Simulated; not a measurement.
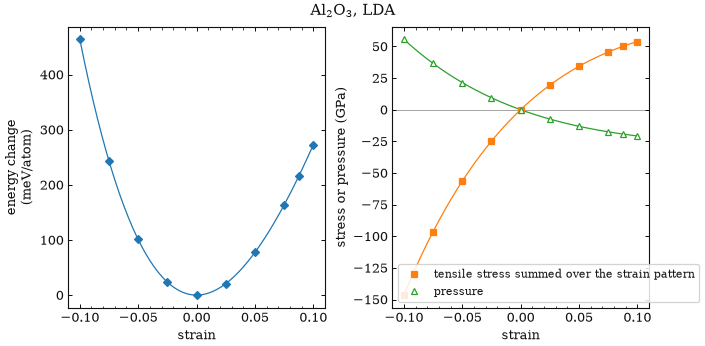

The plot gives the computed energy change, tensile stress summed over the strain pattern and pressure against strain for Al₂O₃, space group Cmc2_1 (No. 36).

The given structure:
```
CELL_PARAMETERS angstrom
4.81718 -2.73394 0.00000
4.81718 2.73394 0.00000
0.00000 0.00000 4.88929
ATOMIC_POSITIONS crystal
Al 0.99357 0.67106 0.93106
Al 0.32894 0.00643 0.93106
Al 0.67106 0.99357 0.43106
Al 0.00643 0.32894 0.43106
O 0.78068 0.21932 0.49232
O 0.89859 0.65931 0.58665
O 0.34069 0.10141 0.58665
O 0.65931 0.89859 0.08665
O 0.10141 0.34069 0.08665
O 0.21932 0.78068 0.99232
```

Computed with an electronic-structure code: homogeneous strain of a crystal along one Voigt pattern with engineering shear, fractional coordinates fixed, by plane-wave density functional theory with PAW datasets, free energies less that of the undisturbed cell, pressure positive in compression; scalar-relativistic. Level: LDA, no spin polarisation.

wave cutoff 420 eV; k mesh 6×6×6; occupations Gaussian; smearing width 0.05 eV; k shift (0, 0, 0) (mesh steps); start relaxed; strain pattern (1, 1, 0, 0, 0, 0) (xx yy zz yz xz xy with engineering shear).

Is the starting structure at a minimum along this coordinate?

Answer. Yes: the energy rises on both sides of the starting structure, which is therefore a minimum along this path.

What does the tensile stress summed over the strain pattern do across the range?

Answer. It rises from −147 GPa at strain −0.1000 to 54 GPa at 0.1000, and changes sign near 0.000.

The computed values:

```json
{"strain": "-0.1000", "energy change (meV/atom)": "464", "tensile stress summed over the strain pattern (GPa)": "-147", "pressure (GPa)": "55.6"}
{"strain": "-0.0750", "energy change (meV/atom)": "243", "tensile stress summed over the strain pattern (GPa)": "-96", "pressure (GPa)": "36.6"}
{"strain": "-0.0500", "energy change (meV/atom)": "101", "tensile stress summed over the strain pattern (GPa)": "-56", "pressure (GPa)": "21.4"}
{"strain": "-0.0250", "energy change (meV/atom)": "24", "tensile stress summed over the strain pattern (GPa)": "-25", "pressure (GPa)": "9.4"}
{"strain": "0.0000", "energy change (meV/atom)": "0", "tensile stress summed over the strain pattern (GPa)": "0", "pressure (GPa)": "0.0"}
{"strain": "0.0250", "energy change (meV/atom)": "21", "tensile stress summed over the strain pattern (GPa)": "19", "pressure (GPa)": "-7.4"}
{"strain": "0.0500", "energy change (meV/atom)": "77", "tensile stress summed over the strain pattern (GPa)": "34", "pressure (GPa)": "-13.1"}
{"strain": "0.0750", "energy change (meV/atom)": "163", "tensile stress summed over the strain pattern (GPa)": "46", "pressure (GPa)": "-17.5"}
{"strain": "0.0875", "energy change (meV/atom)": "215", "tensile stress summed over the strain pattern (GPa)": "50", "pressure (GPa)": "-19.2"}
{"strain": "0.1000", "energy change (meV/atom)": "272", "tensile stress summed over the strain pattern (GPa)": "54", "pressure (GPa)": "-20.7"}
```

Cost: 10 of the runs behind this (LDA single point; inputs of 10 atoms) needed 16 to 29 s of wall time each (median 23 s), on 2 threads of Intel Xeon at 2.5 GHz (Skylake/Cascade Lake). Launch command: `dft run input.yaml --threads 2 --pin off --max-ram 5120MiB --backend cpu --events-out ev --progress --plain --runs-dir out`. The hosts were shared, so the times are rough. The program was a development build.
